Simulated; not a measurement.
# PtTe2: single-point calculation

The run: single-point calculation of PtTe2 (3 atoms in the cell). Method and program: DFT, r2SCAN, plane waves, PAW, no spin polarisation.

The structure derives from an entry of the Crystallography Open Database. Some settings of this run were made unusual or wrong on purpose. Figures and captions count atoms from 1; the log counts them from 0 in places.

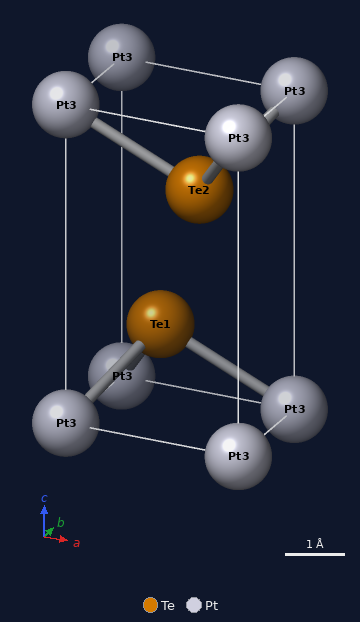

*The input geometry (ball-and-stick view of the cell of the calculation, seen slightly off an axis; atoms are numbered from 1 in the order of the input). An atom can appear more than once, as a periodic image.*

Near neighbours in the periodic cell (some may lie outside the picture): Te has 3 Pt at 2.71 Å; Pt has 6 Te at 2.71 Å.

Input
```yaml
crystal:
  lattice:
    - [4.047593592765, 0.0, 0.0]
    - [-2.023796796383, 3.50531887553, 0.0]
    - [0.0, 0.0, 5.5283726435]
  atoms:
    - { symbol: Te, position: [0.3333333333333, 0.6666666666667, 0.246792164] }
    - { symbol: Te, position: [0.6666666666667, 0.3333333333333, 0.753207836] }
    - { symbol: Pt, position: [0.0, 0.0, 0.0] }
basis:
  ecutwfc: 500
  ecutrho_ratio: 4
kpoints:
  mp_grid: { grid: [1, 1, 1] }
hamiltonian:
  xc: r2scan
scf:
  occupations: { method: gaussian, width: 0.05 }
  max_iter: 75
output:
  forces: true
  stress: true
```

Launch command:
```bash
dft run input.yaml --threads 4 --pin off --max-ram 7168MiB --backend cpu --events-out ev --progress --plain --runs-dir out
```

What the program printed
```
Engine: dft, x86_64-unknown-linux-gnu
Pseudopotentials: kind: paw
Pseudopotential: Te, paw, valence charge 16, recommended cutoff 500 eV (meta_gga), Te.paw
Pseudopotential: Pt, paw, valence charge 18, recommended cutoff 500 eV (meta_gga), Pt.paw
Functional definition: r2SCAN
  parameter k0 = 0.174
  parameter k1 = 0.065
  parameter a1 = 4.9479
  exchange = r2scan_x(k0 = k0, k1 = k1, a1 = a1)
  correlation = r2scan_c
Crystal: 3 atoms, lattice volume = 78.437 Å³
Basis set: ecut = 500 eV, 2019 PW (Γ), exchange–correlation on 120×120×180 points (64 copies of the dense FFT grid, shifted against one another)
Bands: 29, of which v1, the nominal top of the filled ones, is band 25 counted from 1 (24 counted from 0)
Symmetry: 12 space group operations
Space group: P-3m1 (ITA 164), of the structure as read, at distance tolerance 4.3e-5 Å
k-points: 1
Non-local potential: Te, projectors of the file, l = 0: 2, l = 1: 2, l = 2: 2, l = 3: 2
Non-local potential: Pt, projectors of the file, l = 0: 3, l = 1: 2, l = 2: 2, l = 3: 1
PAW form: soft (Blöchl's): semilocal exchange-correlation on the pseudo side does not see the compensation charge
PAW frozen core: Te, regenerated for the run's functional (the file was generated under x = pbe(κ = 0.804, μ = 0.2195149727645171), c = pbe(β = 0.06672455060314922))
PAW frozen core: Pt, regenerated for the run's functional (the file was generated under x = pbe(κ = 0.804, μ = 0.2195149727645171), c = pbe(β = 0.06672455060314922))
PAW one-centre angular grid: Te, 590 points (default); XC on 160 Gauss nodes
PAW one-centre angular grid: Pt, 590 points (default); XC on 160 Gauss nodes
Initial density: superposition of atomic densities (neutral atoms: chi_scale 0, normalization atom), corrected by the library's trained network
Initial wavefunctions: pseudopotential atomic-orbital guess
Functional: x = r2scan, c = r2scan; τ floored in thin density (d = 2e-4 eV/Å³)
SCF iter   1: F=—  HF=-26516.112487 eV  |F-HF|=—  |Δ(HF+E_count)|=         —  Δρ=4.91e-2  dr2=2.13e0  dr2_τ=1.26e-1  ethr=1.77e-3  ⟨swp⟩=8.0  Hψ=137  notcnv=0
preconditioner: auto → LDOS  [insulator: Δε(μ)=0.162 eV  Ē_g=7.665 eV  σ=0.050 eV  W_gap=0.98  n_scr=22 (ndim 8)  ℏωp=19.7 eV  f_vac=0.024  D(μ)=4.55/eV (n_scr^D=40)  ε∞_Penn≈7.6  β→1.0]
SCF iter   2: F=—  HF=-26516.352135 eV  |F-HF|=—  |Δ(HF+E_count)|=   2.40e-1  Δρ=5.25e-2  dr2=2.68e0  dr2_τ=1.59e-1  ethr=1.77e-3  ⟨swp⟩=3.0  Hψ=64  notcnv=0
SCF iter   3: F=—  HF=-26516.256904 eV  |F-HF|=—  |Δ(HF+E_count)|=   9.52e-2  Δρ=3.83e-2  dr2=1.53e0  dr2_τ=6.53e-2  ethr=1.77e-3  ⟨swp⟩=3.0  Hψ=56  notcnv=0
SCF iter   4: F=—  HF=-26516.183926 eV  |F-HF|=—  |Δ(HF+E_count)|=   7.30e-2  Δρ=1.50e-2  dr2=4.48e-1  dr2_τ=3.85e-2  ethr=1.77e-3  ⟨swp⟩=3.0  Hψ=48  notcnv=0
SCF iter   5: F=—  HF=-26516.102631 eV  |F-HF|=—  |Δ(HF+E_count)|=   8.13e-2  Δρ=1.02e-2  dr2=1.21e-1  dr2_τ=1.58e-3  ethr=8.97e-4  ⟨swp⟩=3.0  Hψ=37  notcnv=0
SCF iter   6: F=—  HF=-26516.093039 eV  |F-HF|=—  |Δ(HF+E_count)|=   9.59e-3  Δρ=6.09e-3  dr2=3.32e-2  dr2_τ=1.03e-3  ethr=2.41e-4  ⟨swp⟩=3.0  Hψ=40  notcnv=0
SCF iter   7: F=—  HF=-26516.092672 eV  |F-HF|=—  |Δ(HF+E_count)|=   3.67e-4  Δρ=5.52e-3  dr2=2.64e-2  dr2_τ=5.07e-4  ethr=6.64e-5  ⟨swp⟩=1.0  Hψ=29  notcnv=0
SCF iter   8: F=—  HF=-26516.092233 eV  |F-HF|=—  |Δ(HF+E_count)|=   4.39e-4  Δρ=3.19e-3  dr2=9.46e-3  dr2_τ=4.24e-4  ethr=5.27e-5  ⟨swp⟩=2.0  Hψ=30  notcnv=0
SCF iter   9: F=—  HF=-26516.091886 eV  |F-HF|=—  |Δ(HF+E_count)|=   3.47e-4  Δρ=9.54e-4  dr2=8.48e-4  dr2_τ=9.08e-6  ethr=1.89e-5  ⟨swp⟩=1.0  Hψ=29  notcnv=0
SCF iter  10: F=—  HF=-26516.091877 eV  |F-HF|=—  |Δ(HF+E_count)|=   9.25e-6  Δρ=1.97e-4  dr2=3.50e-5  dr2_τ=5.79e-6  ethr=1.70e-6  ⟨swp⟩=1.0  Hψ=29  notcnv=0
SCF iter  11: F=—  HF=-26516.091879 eV  |F-HF|=—  |Δ(HF+E_count)|=   2.31e-6  Δρ=1.28e-4  dr2=1.48e-5  dr2_τ=1.46e-7  ethr=7.00e-8  ⟨swp⟩=1.0  Hψ=29  notcnv=0
SCF iter  12: F=—  HF=-26516.091879 eV  |F-HF|=—  |Δ(HF+E_count)|=   4.72e-7  Δρ=1.70e-5  dr2=2.57e-7  dr2_τ=2.46e-9  ethr=2.96e-8  ⟨swp⟩=1.0  Hψ=29  notcnv=0
SCF iter  13: F=-26516.091879 eV  HF=-26516.091879 eV  |F-HF|=2.21e-8  |Δ(HF+E_count)|=   3.76e-9  Δρ=6.10e-6  dr2=3.54e-8  dr2_τ=2.45e-9  ethr=2.00e-10  ⟨swp⟩=4.0  Hψ=99  notcnv=0
SCF 1 converged in 13 iterations: F = -26516.091879 eV  dr2 = 3.54e-8
  greatest PAW one-centre occupation: 1.000 electrons in one spin orbital (limit 2), on the Pt atom at site 2 (counted from 0), in its partial waves of l = 0
```

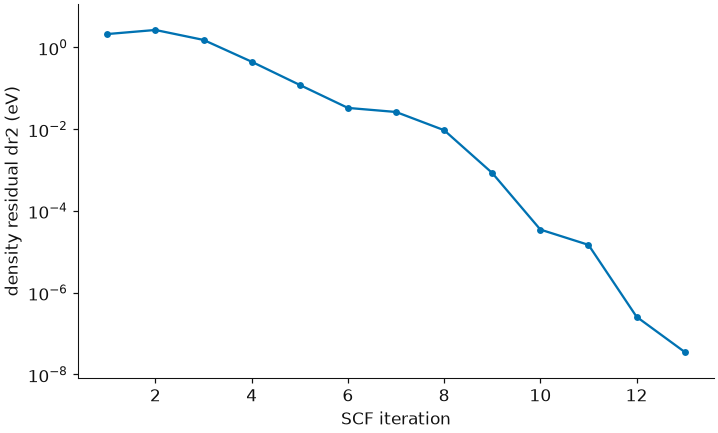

*Convergence of the self-consistent field: density residual dr2 against the SCF iteration.*

The residual falls almost steadily, with no more than small rises.

```
SCF converged after 13 iterations
Free energy (F): -26516.091879 eV
Harris-Foulkes:  -26516.091879 eV  (|F-HF|=2.21e-8)
Internal energy: -26516.029156 eV  (E = F + TS)
E sigma→0 (E₀):  -26516.060517 eV
Entropy (-TS):   -0.062723 eV (-20.908 meV/atom)
Fermi energy:    13.941054 eV
--- Per-component energies (eV) ---
  E_band       = -757.238318
  E_kinetic    = 1018.476992
  E_local      = -4915.317208  (includes V_loc(G=0)·N_el)
  E_nonlocal   = -416.262920
  E_hartree    = 2585.424363
  E_xc         = -482.794018
  E_vxc        = -564.007386  (∫ρ·V_xc dr)
  E_paw        = -18856.456679  (= ΣΔE_a)
  E_vpaw       = -1086.240195  (= ΣTr[D̂ρ^β])
  E_aug_tail   = 0.000078  (compensation charges beyond the density's cutoff)
  E_vtau       = 35.259563  (kinetic-family band-sum trace: ∫τ·v_τ [+ j·A + Jᵃ·Aᵃ] dr)
  E_ewald      = -5449.437980
  E_core_change = 0.338216  (= ΣΔE_core)
  E_smearing   = -0.062723  (= −TS)
  E_closure    = 0.000000  (closes the sum)
  Σ components = -26516.091879   (vs F -26516.091879, Δ=0.00e0)
--- Forces (eV/Å), atoms counted from 1 ---
  atom   1  Te    -0.00000000     0.00000000    -0.56669558
  atom   2  Te     0.00000000     0.00000000     0.56669558
  atom   3  Pt    -0.00000000     0.00000000     0.00000000
  max |Σ_I F_I| component: 2.21e-24 eV/Å
--- Stress (GPa, compression-positive) ---
       27.641446      -0.000000       0.000000
       -0.000000      27.641446      -0.000000
        0.000000      -0.000000      28.715464
  P = ⅓ Tr σ = 27.9995 GPa (279.995 kbar)
```

What the run reported

| quantity | value |
| --- | --- |
| outcome | converged |
| space group (tolerance 0.01 Å) | P-3m1 (164) |
| electrons treated | 50 |
| free energy | −26516.0919 eV |
| Fermi energy | 13.941 eV |
| pressure | 28.00 GPa |
| largest force (length of the vector) | 0.567 eV/Å |
| hardware | 4 threads of AMD EPYC (Zen 5), 32 GiB of memory available, shared host |
| wall time | 0.63 s (CPU time 2 s) |
| peak memory | 0.53 GiB |

This input holds a deliberate fault: one k-point for a small cell (`kpoints.mp_grid.grid`). One point cannot sample the zone of a small cell. The program still converged, but the numbers can't be taken as results for the intended system.
